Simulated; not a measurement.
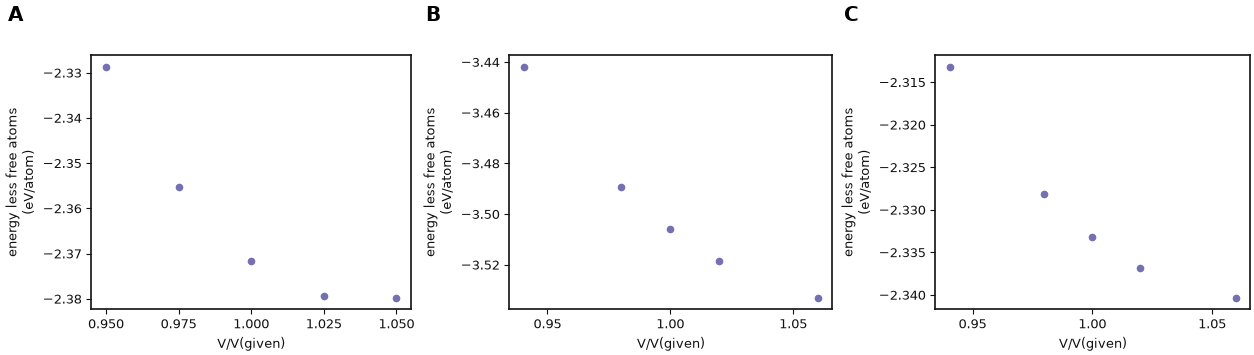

Each panel shows the energy less free atoms against V/V(given) for one of these solids: Pb, P6_3/mmc (No. 194), 29.3 Å³/atom; RbAu, Pm-3m (No. 221), 34.4 Å³/atom; ZnAu, Pm-3m (No. 221), 15.6 Å³/atom.

Method: periodic Kohn-Sham DFT of a crystal at fixed atoms, scaled to the stated factor times the given cell; pressure positive in compression, energy less spherical unpolarised free atoms. Level: PBE, no spin-orbit coupling.

Match the panels to the solids.

Answer. A is ZnAu (energy less free atoms from −2.3797 eV/atom to −2.3287 eV/atom); B is Pb (energy less free atoms from −3.5329 eV/atom to −3.4419 eV/atom); C is RbAu (energy less free atoms from −2.3403 eV/atom to −2.3132 eV/atom).

For Pb, limits of the calculation: no spin-orbit coupling on heavy atoms; the volumes run don't bracket the minimum of the energy, so any equilibrium value is extrapolated; the atomic fractions, and in a volume scan the shape, are frozen while scaling, which makes layered, chain and framework solids too stiff.

For RbAu, limits of the calculation: no spin-orbit coupling on heavy atoms; small gap, it may come from the mesh; the volumes run don't bracket the minimum of the energy, so any equilibrium value is extrapolated.

For ZnAu, limits of the calculation: no spin-orbit coupling on heavy atoms.

Time and hardware: 15 timed runs behind this (inputs of 2 atoms) needed 11 to 81 s of wall time each (median 22 s), on one thread of Intel Xeon Platinum 8375C (Ice Lake), where recorded. Some hosts were shared, so the times are rough. The program was a development build.
